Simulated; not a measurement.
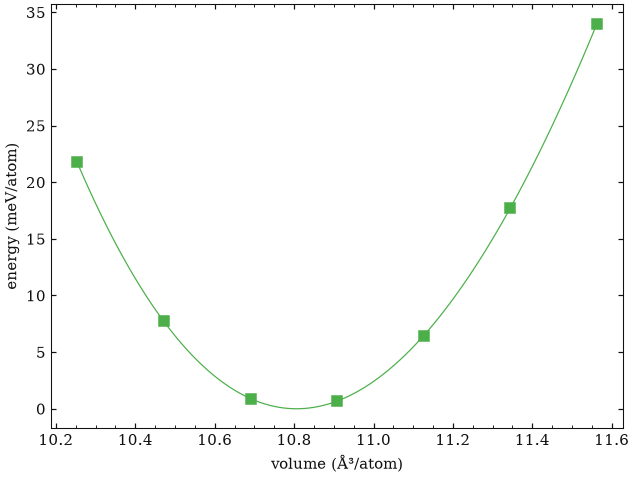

The picture above shows the energy against volume for C, space group R-3m (No. 166).

Structure:
```cif
data_structure
_symmetry_space_group_name_H-M 'P 1'
_symmetry_Int_Tables_number 1
_cell_length_a 8.4041
_cell_length_b 8.4041
_cell_length_c 8.4041
_cell_angle_alpha 16.876
_cell_angle_beta 16.876
_cell_angle_gamma 16.876
_cell_volume 43.63
loop_
_atom_site_label
_atom_site_type_symbol
_atom_site_fract_x
_atom_site_fract_y
_atom_site_fract_z
_atom_site_occupancy
C1 C 0.08717 0.08717 0.08717 1
C2 C 0.75385 0.75385 0.75385 1
C3 C 0.24615 0.24615 0.24615 1
C4 C 0.91283 0.91283 0.91283 1
```

Method: all-electron LAPW DFT, no spin polarisation; energies at scaled volumes of the given cell, shape and fractions fixed, counted from the fit's minimum, third-order Birch-Murnaghan fit. Level: PBEsol.

```csv
setting,value
k mesh,12×12×12
occupations,Fermi–Dirac
smearing width,0.05 eV
potentials,"all electron LAPW, scalar relativistic"
program settings,basis error eV/atom 0.001
```

From this curve and the settings, what does the calculation give for the pressure at the same points?

The pressure falls from 13.12 GPa at volume 10.25 Å³/atom to −13.67 GPa at 11.56 Å³/atom, and changes sign near 10.81 Å³/atom.

```tsv
volume (Å³/atom)	pressure (GPa)
10.25	13.12
10.47	7.57
10.69	2.51
10.91	-2.11
11.13	-6.32
11.34	-10.16
11.56	-13.67
```

Caveats: the atomic fractions, and in a volume scan the shape, are frozen while scaling, which makes layered, chain and framework solids too stiff.

The PBEsol equation of state behind this (4 atoms in its input) took 4.3 min of wall time on 2 threads of Intel Xeon Platinum 8259CL (Skylake/Cascade Lake). The host was shared, and the program was a development build.
